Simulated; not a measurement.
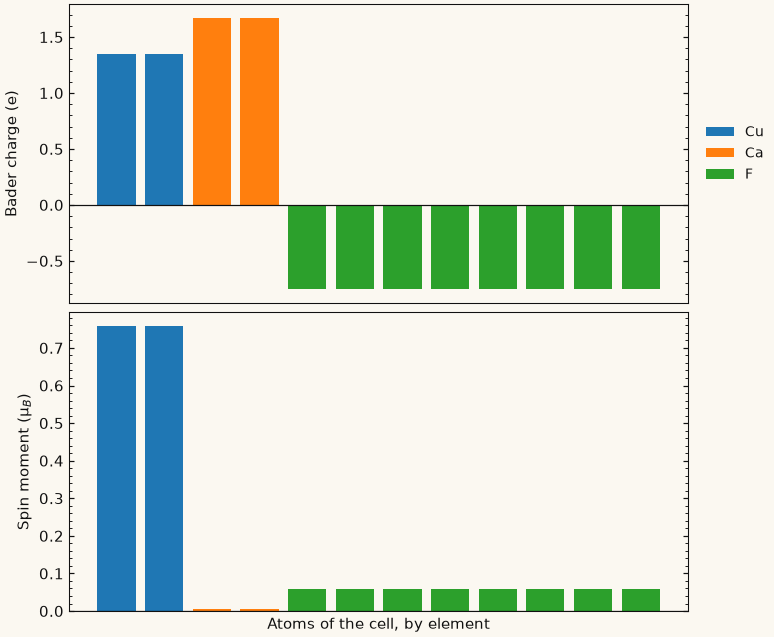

Bader charges of the atoms (positive: electrons lost), with their spin moments below.

Calculation on CaCuF4, space group I4/mcm, 12 atoms in the cell.

DFT with PBE, PAW plane waves, U = 5.47 eV, J = 0.97 eV on Cu d, spin-polarised, 5×5×5 k mesh, 420 eV cutoff, Fermi-Dirac smearing of 0.1 eV.

> Which way does charge flow, and how much?

The Bader charges are Ca +1.67 e, Cu +1.35 e and F −0.75 e. Summed over the cell, Ca gives up most (3.3 e) and F takes most (6.0 e).

> Which atoms carry the moments, and how are they ordered?

The largest moments sit on Cu, up to 0.8 μB, all parallel; the cell's net moment is 2.0 μB.

The atoms aren't at rest in this cell (largest force 0.5 eV/Å), so the relaxed material can differ. The cell is at 6 GPa in this functional.

The run behind this (12 atoms in its input) needed 97 s (wall time) on 2 threads (processor not recorded). The program was a development build.
